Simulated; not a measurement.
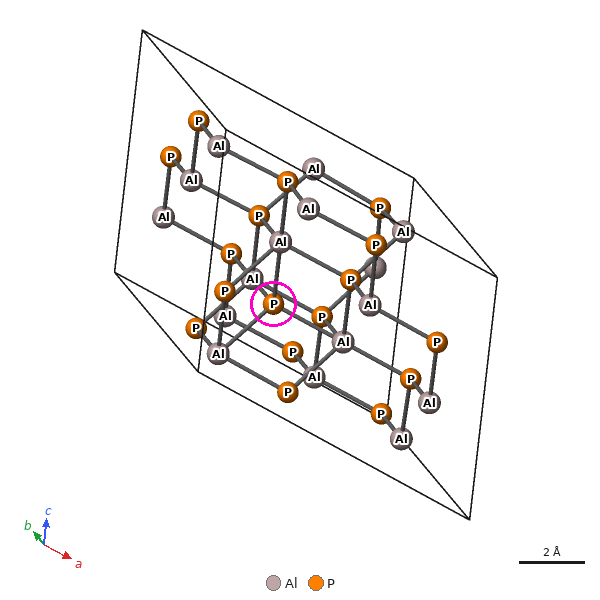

View slightly off an axis, drawn as a ball-and-stick model. The lines enclose the supercell; boundary atoms appear with their images. The host is AlP, in a cell of 32 sites, and the cell is neutral. A ring marks the defect's site.

Question: Which defect is modelled here, and what are its neighbours?

Answer: An interstitial phosphorus atom. It is bonded to four Al in a tetrahedral arrangement at about 2.4 Å.

Level of theory: DFT PBE, scalar-relativistic, plane waves, PAW. Settings were a cutoff energy of 420 eV, a 2×2×2 grid in reciprocal space, Gaussian smearing of 0.01 eV, collinear spins.

Question: Does the defective cell carry a moment?

Answer: Yes, a net moment of 3.0 μB per cell in this solution.

The atoms were relaxed in the host's cell with DFT PBE, scalar-relativistic, plane waves, PAW.

The PBE relaxation behind this (33 atoms in its input) took 78 s on 4 threads of Intel Xeon 6975P-C (Granite Rapids), with a peak memory of 1.8 GiB. The machine was shared with other jobs. The program was a development build.
